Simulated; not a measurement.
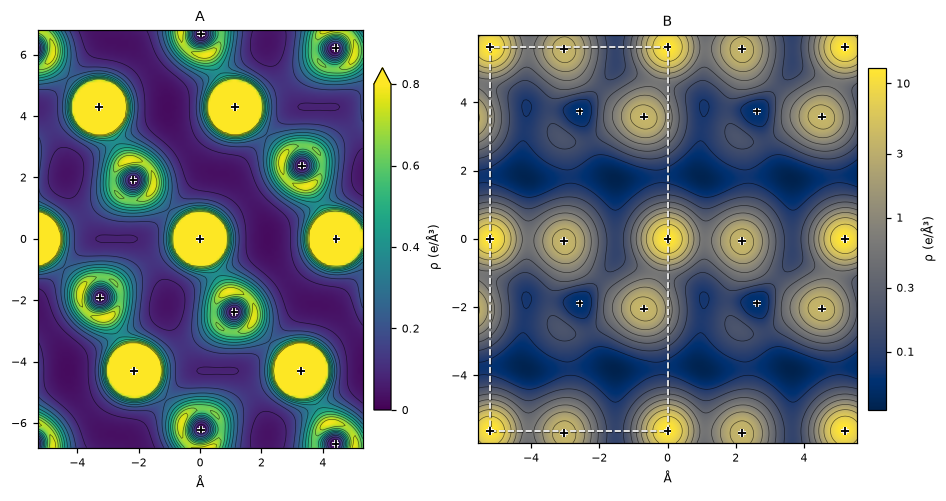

The valence pseudo-density of 2 systems, each on a plane through atoms (crosses mark nuclei in the plane).

Method: DFT PBEsol, scalar-relativistic, plane waves, PAW.

System 1: Al₂InN₃, the (11̄0) plane of the conventional cell. Space group Cmc2₁; a structure from a database of computed crystals, not necessarily the ambient phase.

System 2: InP₃, the (110) plane of the conventional cell. Space group R-3m.

```xyz
24
Lattice="7.4490 0.0000 0.0000 -3.7245 6.4510 0.0000 0.0000 0.0000 9.8850" Properties=species:S:1:pos:R:3 pbc="T T T"
In    0.0000    0.0000    2.7233
In    3.7245    2.1503    6.0183
In    0.0000    4.3007    9.3134
In    3.7245    2.1503    0.5716
In    0.0000    4.3007    3.8667
In    0.0000    0.0000    7.1617
P     2.0667    3.1075    2.7480
P    -1.6577    5.2578    6.0430
P     5.7912    0.9571    9.3381
P     3.7245    0.2361    2.7480
P     0.0000    2.3864    6.0430
P     3.7245    4.5368    9.3381
P     5.3823    3.1075    2.7480
P     1.6578    5.2578    6.0430
P     1.6577    0.9571    9.3381
P    -2.0667    5.4939    0.5469
P     5.3822    1.1932    3.8420
P     1.6578    3.3436    7.1370
P     2.0668    5.4939    0.5469
P     2.0667    1.1932    3.8420
P    -1.6578    3.3436    7.1370
P     0.0000    1.9142    0.5469
P     3.7245    4.0646    3.8420
P     0.0000    6.2149    7.1370
```

Which map belongs to which system?

Answer. Panel A is system 2, InP₃: the plane holds In and P. In–P (2.64 Å): the density is about 0.39 e/Å³ at the midpoint. Panel B is system 1, Al₂InN₃: the plane holds Al, In and N. Al–N (1.90 Å): ρ is about 0.67 e/Å³ halfway.

Wall time of the runs: PBEsol single point (8 atoms), 17 s on 2 threads of Intel Xeon at 2.5 GHz (Skylake/Cascade Lake); PBEsol cell relaxation (12 atoms), 62 s on 4 threads of Intel Xeon at 2.7 GHz. Launch command of the longer: `dft run input.yaml --threads 4 --pin off --max-ram 12288MiB --backend cpu --events-out ev --progress --plain --runs-dir out`. The times give a sense of scale, and aren't a controlled comparison. The hosts were shared, so the times are rough. The program was a development build.
